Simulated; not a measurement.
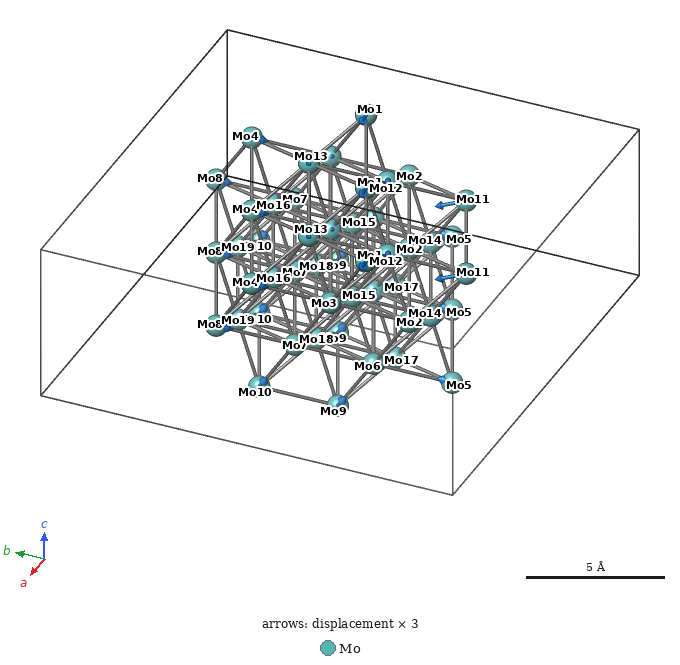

A relaxation of a wire of composition Mo. The starting structure is drawn; blue arrows show the displacements (the part carried along by the change of the cell is left out), magnified 3 times.

Style: ball-and-stick. Shown: the 2 repeat of the cell, with the vacuum cut short (origin shifted), from a free direction.

Case: wire along [0 0 1], 19 atoms a period.

Level of theory: DFT PBEsol, scalar-relativistic, plane waves, PAW. (plane-wave cutoff 420 eV; k-point mesh 1 × 1 × 17; occupations gaussian; smearing width 0.05 eV; no spin polarisation; cell relaxed at fixed a, b, alpha, beta, gamma; force threshold 0.02 eV/Å; at most 45 steps)

> What happened in the run?

The atom that moves furthest relative to the structure's centre is Mo11 (0.41 Å). Along the periodic axis the drawn cell goes c 6.259 → 6.150 Å (−1.7 %). Among the contacts that change: Mo2–Mo11 2.710 → 2.381 Å, Mo1–Mo3 3.129 → 2.873 Å, Mo11–Mo12 3.129 → 2.877 Å, Mo11–Mo14 3.129 → 2.892 Å. Bond angles that change, for instance: Mo12–Mo11–Mo14 90.0° → 104.4°, Mo2–Mo11–Mo2 70.5° → 80.5°, Mo2–Mo11–Mo11 125.3° → 130.2°. Over 9 accepted moves (14 points after the start) the energy falls by 3.099 eV per cell of the calculation. The largest force component goes from 2.8 to 0.016 eV/Å. The line search rejected the trial steps at points 6, 8, 10, 12 of the run, counted from 0. The SCF was repeated once at an unchanged geometry on a basis and grid sized afresh for the cell, which shifted the energy by 0.9 meV per cell of the calculation at most.

Time and hardware: the PBEsol cell relaxation behind this (19 atoms in its input) needed 23 min on 4 threads of Arm Neoverse V1, with a peak memory of 3.6 GiB. Launch command: `dft run input.yaml --threads 4 --pin off --max-ram 11264MiB --backend cpu --events-out ev --progress --plain --runs-dir out`. The host was shared, so the time is rough. The program was a development build.
